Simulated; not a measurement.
KMg₁₄SbO₁₆

The calculation's input:

```
crystal:
  lattice:
    - [4.45312719, 0.0, 0.0]
    - [0.0, 8.72876021, 0.0]
    - [0.0, 0.0, 8.82505939]
  atoms:
    - { symbol: K, position: [0.0, 0.0, 0.0] }
    - { symbol: Mg, position: [0.0, 0.5, 0.0] }
    - { symbol: Mg, position: [0.0, 0.5, 0.5] }
    - { symbol: Mg, position: [0.5, 0.0, 0.23598252] }
    - { symbol: Mg, position: [0.5, 0.0, 0.76401748] }
    - { symbol: Mg, position: [0.5, 0.5, 0.24704152] }
    - { symbol: Mg, position: [0.5, 0.5, 0.75295848] }
    - { symbol: Mg, position: [0.5, 0.25322008, 0.0] }
    - { symbol: Mg, position: [0.5, 0.26144345, 0.5] }
    - { symbol: Mg, position: [0.5, 0.74677992, 0.0] }
    - { symbol: Mg, position: [0.5, 0.73855655, 0.5] }
    - { symbol: Mg, position: [0.0, 0.25868891, 0.24226126] }
    - { symbol: Mg, position: [0.0, 0.25868891, 0.75773874] }
    - { symbol: Mg, position: [0.0, 0.74131109, 0.24226126] }
    - { symbol: Mg, position: [0.0, 0.74131109, 0.75773874] }
    - { symbol: Sb, position: [0.0, 0.0, 0.5] }
    - { symbol: O, position: [0.0, 0.27608711, 0.0] }
    - { symbol: O, position: [0.0, 0.26540339, 0.5] }
    - { symbol: O, position: [0.0, 0.72391289, 0.0] }
    - { symbol: O, position: [0.0, 0.73459661, 0.5] }
    - { symbol: O, position: [0.5, 0.24970768, 0.25152869] }
    - { symbol: O, position: [0.5, 0.24970768, 0.74847131] }
    - { symbol: O, position: [0.5, 0.75029232, 0.25152869] }
    - { symbol: O, position: [0.5, 0.75029232, 0.74847131] }
    - { symbol: O, position: [0.5, 0.0, 0.0] }
    - { symbol: O, position: [0.5, 0.0, 0.5] }
    - { symbol: O, position: [0.5, 0.5, 0.0] }
    - { symbol: O, position: [0.5, 0.5, 0.5] }
    - { symbol: O, position: [0.0, 0.0, 0.25968911] }
    - { symbol: O, position: [0.0, 0.0, 0.74031089] }
    - { symbol: O, position: [0.0, 0.5, 0.25428477] }
    - { symbol: O, position: [0.0, 0.5, 0.74571523] }
basis:
  ecutwfc: 420
kpoints:
  mp_grid: { grid: [8, 4, 4] }
hamiltonian:
  xc: pbe
scf:
  occupations: { method: gaussian, width: 0.02 }
output:
  forces: true
  stress: true
  eigenvalues: true
  populations: true
  write_density: true
  write_potential: true
  elf: true
  volumetric_format: npy
```

Command:

```sh
dft run input.yaml --threads 4 --pin off --max-ram 7168MiB --backend cpu --events-out ev --progress --plain --runs-dir out
```

Below, planes, directions and counts refer to the conventional cell (a = 4.45 Å, b = 8.73 Å, c = 8.83 Å, α = 90.00°, β = 90.00°, γ = 90.00°).

Space group Pmmm; a structure from a database of computed crystals, not necessarily the ambient phase.

The calculation used DFT PBE, scalar-relativistic, plane waves, PAW.

### What will maps of the valence pseudo-density and electron localisation function show?

Mg–O (1.95 Å): ρ at the midpoint is about 0.48 e/Å³; the ELF peaks at about 0.85 in the valence shell of O, 0.7 Å from its nucleus, and is about 0.40 at the midpoint: a largely ionic contact.
Sb–O (2.12 Å): ρ is about 0.63 e/Å³ halfway; the ELF peaks at about 0.80 in the valence shell of O, 0.6 Å from its nucleus, and is about 0.25 at the midpoint; no shared electron pair shows on this line.
Mg–O (2.05 Å): ρ at the midpoint is about 0.37 e/Å³; the ELF peaks at about 0.85 in the valence shell of O, 0.7 Å from its nucleus, and is about 0.35 at the midpoint (an ionic contact with no shared pair).
Mg–O (2.11 Å): ρ at the midpoint is about 0.34 e/Å³; the ELF peaks at about 0.85 in the valence shell of O, 0.7 Å from its nucleus, and is about 0.35 at the midpoint; an ionic contact with no shared pair.

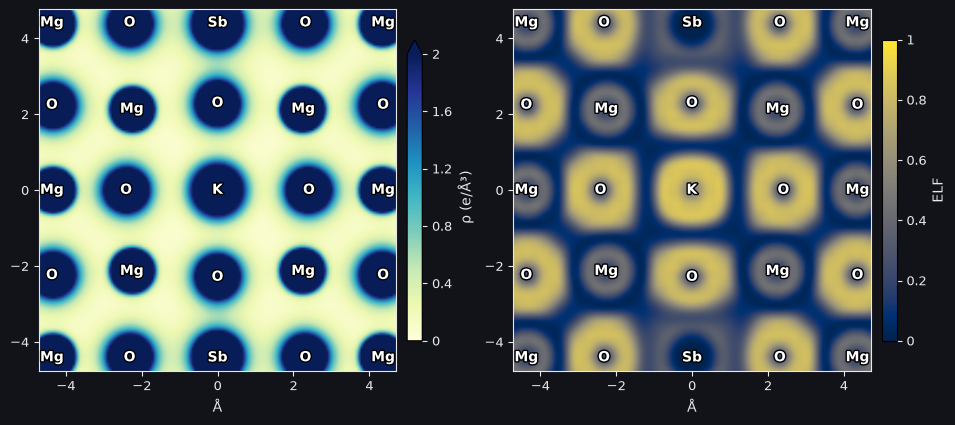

Computed valence pseudo-density and electron localisation function on the (100) plane of the conventional cell, in this order. 

Core electrons are frozen (PAW), and the valence fields are smoothed inside the atomic spheres.

The PBE single point behind this (32 atoms in its input) took 2 min of wall time on 4 threads of Arm Neoverse N1, with a peak memory of 2.4 GiB. The host was shared, and the program was a development build.
